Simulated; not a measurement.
Input

```
crystal:
  lattice:
    - [3.656466036, 0.0, 0.0]
    - [-1.828233018, 3.1665924753, 0.0]
    - [0.0, 0.0, 5.9117449526]
  atoms:
    - { symbol: Li, position: [0.3333333333, 0.6666666667, 0.3645182479] }
    - { symbol: Li, position: [0.6666666667, 0.3333333333, 0.6354817521] }
    - { symbol: Fe, position: [0.0, 0.0, 0.0], spin: 3.72 }
    - { symbol: S, position: [0.3333333333, 0.6666666667, 0.7768042683], spin: 0.17 }
    - { symbol: S, position: [0.6666666667, 0.3333333333, 0.2231957317], spin: 0.17 }
basis:
  ecutwfc: 420
kpoints:
  mp_grid: { grid: [12, 12, 6] }
hamiltonian:
  xc: pbesol
scf:
  occupations: { method: gaussian, width: 0.1 }
output:
  forces: true
  stress: true
  eigenvalues: true
  populations: true
  write_density: true
  write_potential: true
  elf: true
  volumetric_format: npy
magnetization:
  spin_polarized: true
relax:
  adjacent_minimum: "off"
  f_tol: 0.01
  max_steps: 30
  cell: { stress_tol: 0.1, fix: [volume] }
```

Command:

```sh
dft run input.yaml --threads 2 --pin off --max-ram 5120MiB --backend cpu --events-out ev --progress --plain --runs-dir out
```

Below, planes, directions and counts refer to the conventional cell (a = 3.66 Å, b = 3.66 Å, c = 5.91 Å, α = 90.00°, β = 90.00°, γ = 120.00°).

The fields are those of the run's last geometry, not of the input's.

Space group P-3m1; a structure from a database of computed crystals, not necessarily the ambient phase; changed on purpose from its base cell (volume × 0.94, shape and atoms relaxed); computed pressure about 5 GPa in this cell; spin-polarised.

All numbers below come from DFT PBEsol, scalar-relativistic, plane waves, PAW.

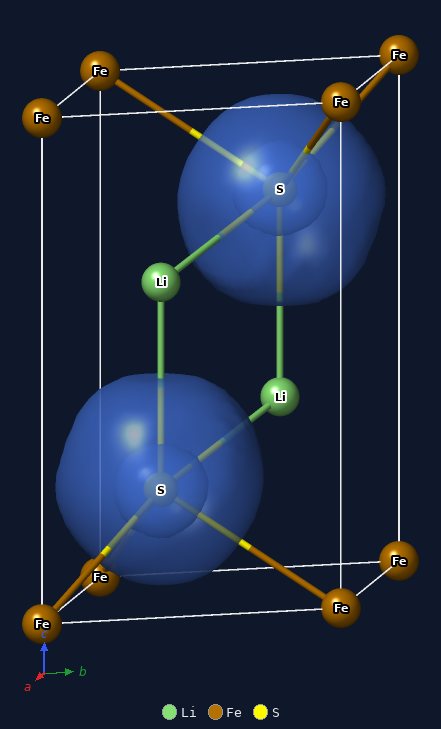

Li$_{2}$FeS$_{2}$. Isosurface of the ELF at 0.7 (blue), seen slightly off an axis. Only the valence region is drawn (cores and ρ < 0.01 e/Å³ removed). Sticks mark near contacts.

What do the ELF domains correspond to?

Answer. At this value the surface marks out two regions wrapped around S (the valence shell of each), counted in one cell of 5 atoms. Any copies at cell faces, edges or corners count once. Profiles from the grid: Li–S (2.27 Å): the ELF peaks at about 0.85 in the valence shell of S, 0.9 Å from its nucleus, and is about 0.80 at the midpoint. Fe–S (2.49 Å): the ELF peaks at about 0.85 in the valence shell of S, 0.8 Å from its nucleus, and is about 0.40 at the midpoint.

Does the calculation give a band gap?

Answer. It has no gap at the Fermi level in this calculation; for some compounds with open d or f shells that is a failure of the functional, or of the magnetic order tried, and not a property.

Timing: a run of the PBEsol fixed-volume relaxation behind this (5 atoms in its input) took 79 s of wall time on 2 threads of Arm Neoverse N1, with a peak memory of 0.56 GiB. The host was shared, and the program was a development build.
